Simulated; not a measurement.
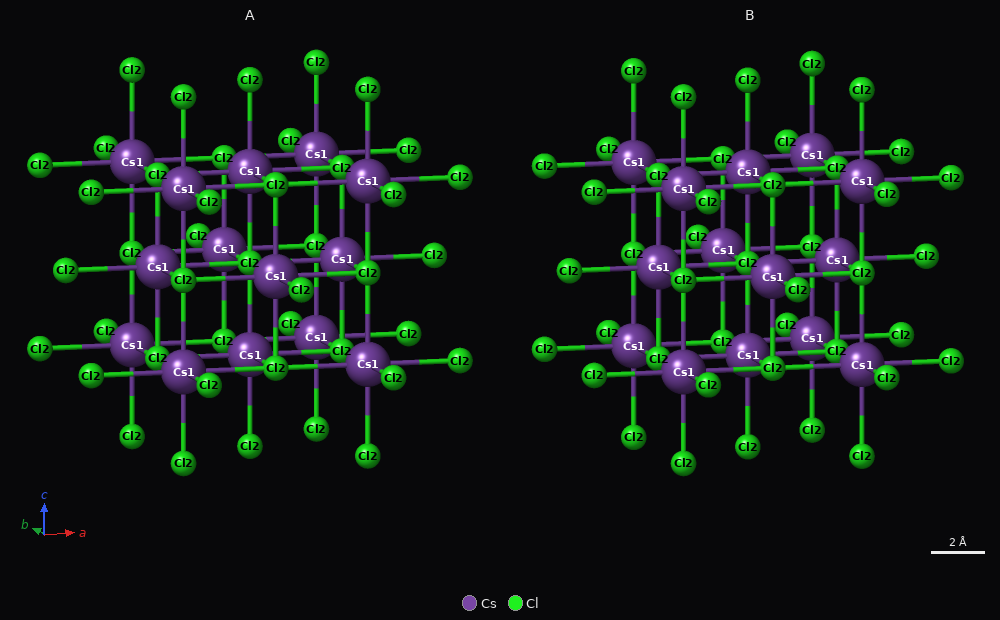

Two geometries of solid CsCl (built on the database structure type) at its r2SCAN-relaxed geometry: one is the relaxed structure, the other was perturbed away from it. The picture is a ball-and-stick view of the conventional cell (4 times the calculation's cell), seen slightly off an axis. Lengths and directions refer to the drawn axes.

All numbers below come from DFT, r2SCAN, plane waves, PAW. Set-up: plane-wave cutoff 500 eV; k-point mesh 6 × 6 × 6; occupations fixed; no spin polarisation.

Q: Which one is perturbed?

A: Structure A is the perturbed one. The cell is strained by 0.0 % along c and +3.3 % across it (volume +6.7 %). The atoms were relaxed with r2SCAN under that strain, and this is a single point on that geometry. Energy change: +9.3 meV per atom. Pressure: 0.0 GPa before, −0.7 GPa after. The principal stresses (compression positive) are −0.3 GPa along c and −1.0 GPa across it. All forces vanish by symmetry. Among the bonded contacts that change: Cl–Cs 3.502 → 3.502 to 3.617 Å. The space group (tolerance 0.01 Å) goes from Fm-3m (No. 225) to I4/mmm (No. 139).

Run times: of two timed runs behind this (r2SCAN single point; inputs of 2 atoms), the shorter needed 1.6 s of wall time and the longer 2.3 s, on 4 threads of Arm Neoverse V1. The hosts were shared, so the times are rough. The program was a development build.
